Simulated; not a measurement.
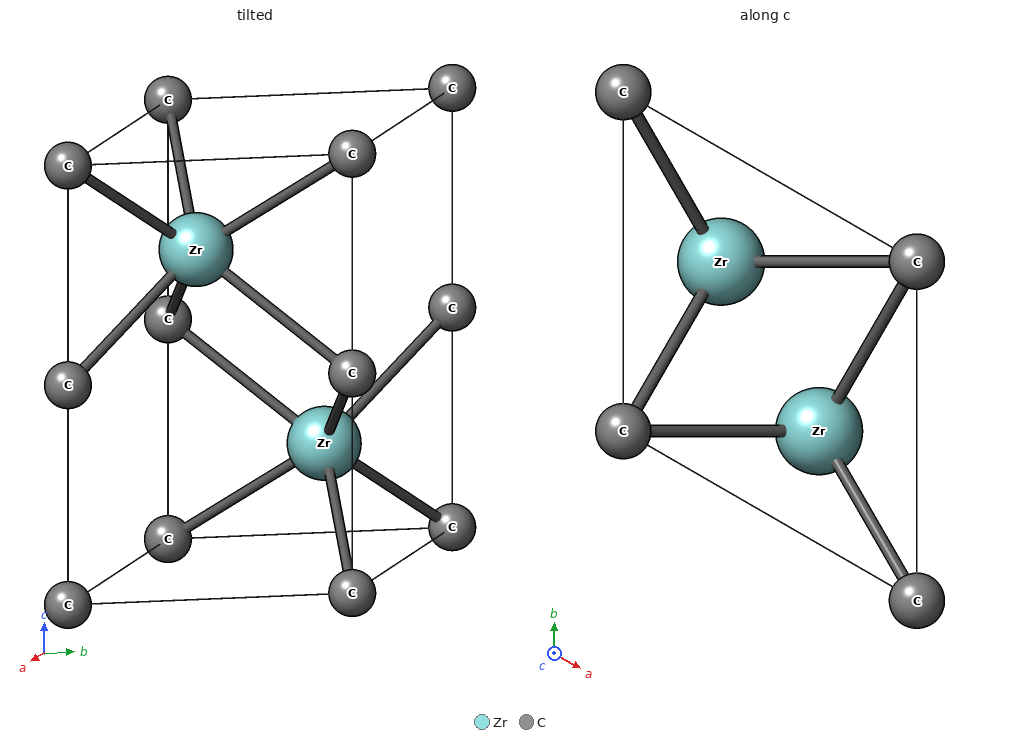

Ball-and-stick drawing of the structure, looking slightly off an axis and along the c axis. Atoms at the boundary of the conventional unit cell (the box) are drawn once for each face, edge or corner they touch. Cell: a = 3.37 Å, b = 3.37 Å, c = 5.30 Å, α = 90.00°, β = 90.00°, γ = 120.00°.

It derives from a structure listed in the Materials Project. Earlier steps of the study may have refined or changed the cell and positions. An electronic-structure calculation with the program was run on it.

### What structure is drawn here?

Composition: ZrC. The structure has P6_3/mmc (No. 194) symmetry and a primitive hexagonal lattice. Its structure type: anti-NiAs type. In the cell are 2 Zr, 2 C, which makes 2 formula units. Zr is coordinated by six C in a distorted trigonal prismatic arrangement at about 2.4 Å. C bonds to six Zr in an octahedral arrangement at about 2.4 Å. Some metal-metal contacts may not be counted. The bonds build a three-dimensional framework.

The calculation: unnamed code, DFT PBE, scalar-relativistic, plane waves, PAW, with plane-wave cutoff 420 eV, an 18×18×10 k-point grid, Gaussian smearing of 0.1 eV, no spin polarisation.

### Is the electronic structure metallic or gapped?

No gap: in this calculation bands cross the Fermi level.

### How charged are the atoms, by the Bader scheme?

Zr +1.80 e; C -1.80 e.

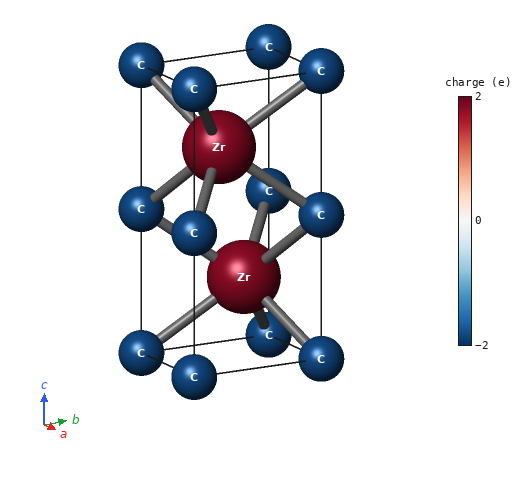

The atoms coloured by those charges. The run's cell of 4 atoms is drawn.

### Is the structure relaxed at this level of theory?

Yes. All forces vanish to within 0.01 eV/Å. The pressure is 0.0 GPa, close to zero.

Cost: the PBE single point behind this (4 atoms in its input) took 32 s of wall time on one thread of Intel Xeon 6975P-C (Granite Rapids), with a peak memory of 0.63 GiB. The command was `dft run input.yaml --threads 1 --pin off --max-ram 2560MiB --backend cpu --events-out ev --progress --plain --runs-dir out`. The host was shared with other jobs. The program was a development build.
